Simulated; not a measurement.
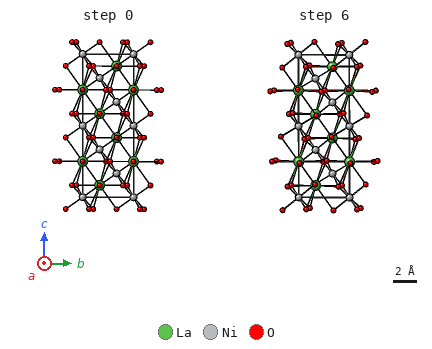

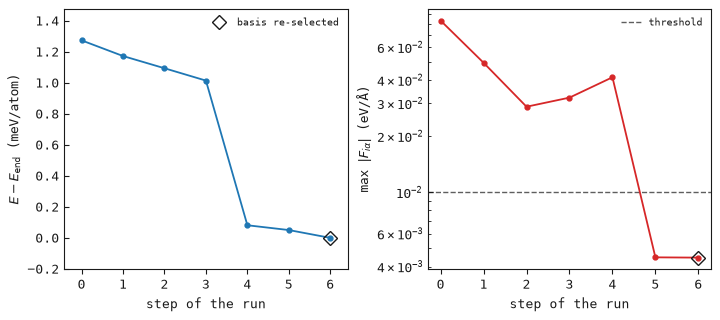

First and last geometry of a relaxation of crystalline LaNiO3 (set up in C2/c), with the history of the run. A ball-and-stick model of the larger cell on standard axes (3 times the calculation's cell), seen along the a axis.

Case: film's bulk on the substrate's plane, third vector and atoms relaxed.

Theory: DFT LDA, scalar-relativistic, plane waves, PAW. (plane-wave cutoff 420 eV; k-point mesh 9 × 9 × 8; occupations gaussian; smearing width 0.1 eV; no spin polarisation; cell relaxed at fixed a, b, gamma; force threshold 0.01 eV/Å; at most 50 steps)

Question: Did the run converge, and what did it change?

Answer: It converged. The largest moves relative to the cell, 0.13 Å, are those of O atoms. La and Ni stay in place. The drawn cell changes at constant volume: a 5.335 → 5.352 Å (+0.3 %), b unchanged at 5.302 Å, c 12.945 → 12.893 Å (−0.4 %), β 90.3° → 90.8°, γ 119.8° → 119.7°. Among the contacts that change: La–O 2.659 → 2.786 Å, La–O 2.662 → 2.537 Å, La–O 2.427 → 2.532 Å, La–O 2.875 → 2.770 Å. Bond angles that change, for instance: Ni–O–Ni 166.5° → 173.1°, La–O–La 180.0° → 174.6°, La–O–La 170.3° → 175.2°. The space group stays C2/c (No. 15). Over 5 accepted moves (6 points after the start) the energy falls by 1.3 meV per atom. The largest force component goes from 0.083 to 0.0045 eV/Å. The pressure goes from −0.02 to −0.21 GPa. At 1 point the geometry stayed and the basis and grid were re-selected for the new cell (energy shift of 0.1 meV per atom at most each time). Cost: 31 s on 8 threads of AMD EPYC 9R45 96-Core Processor (Zen 5), on a shared host, peak memory 1.3 GiB.

```csv
step,"E − E(0), meV/atom","largest force component, eV/Å","pressure, GPa","volume, Å³/atom",note
0,0.00,0.0834,-0.02,10.592,
1,-0.10,0.0495,-0.23,10.600,
2,-0.18,0.0288,-0.38,10.603,
3,-0.26,0.0322,-0.36,10.601,
4,-1.19,0.0414,0.25,10.575,
5,-1.22,0.0045,-0.21,10.593,
6,-1.27,0.0045,-0.21,10.593,"same geometry, new basis"
```
